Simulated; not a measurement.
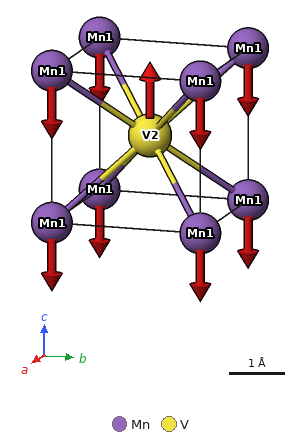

The lowest optical mode of crystalline MnV, space group Pm-3m (No. 221), at the zone centre. The red arrows are the displacements of the atoms (eigenvector over the root of the mass), of arbitrary overall length and sign. Style: ball-and-stick. Shown: the cell of the calculation, slightly off an axis.

These are results of an electronic-structure code, DFT PBEsol, scalar-relativistic, plane waves, PAW, not measurements.

Input file:
```yaml
crystal:
  lattice:
    - [2.8379823837, 0.0, 0.0]
    - [0.0, 2.8379823837, 0.0]
    - [0.0, 0.0, 2.8379823837]
  atoms:
    - { symbol: Mn, position: [0.0, 0.0, 0.0] }
    - { symbol: V, position: [0.5, 0.5, 0.5] }
basis:
  ecutwfc: 420
kpoints:
  mp_grid: { grid: [14, 14, 14] }
hamiltonian:
  xc: pbesol
scf:
  occupations: { method: fermi_dirac, width: 0.15 }
output:
  eigenvalues: true
phonons:
  method: dfpt
  eigenvectors: true
```

Run as
```bash
dft run input.yaml --threads 1 --pin off --max-ram 3072MiB --backend cpu --events-out ev --progress --plain --runs-dir out
```

The frequencies depend somewhat on the k-mesh and the smearing.

### Is the structure stable against all modes at this point?

Yes: this softest mode has a real frequency, and so have all others here. That speaks for this wave vector alone: the rest of the zone wasn't checked in this run. This is the T₁u mode (triply degenerate; one member of the set is drawn) at 31.9 meV, the only optical level, infrared-active by symmetry. The V sublattice moves against the Mn sublattice, along c; the kinetic energy is shared as V 52 %, Mn 48 %. The crystal is a metal, so free carriers screen the infrared response.

Timing: a run of the PBEsol phonon calculation behind this took 38 s of wall time on one thread of Arm Neoverse V1, with a peak memory of 0.73 GiB. The host was shared with other jobs. The program was a development build.
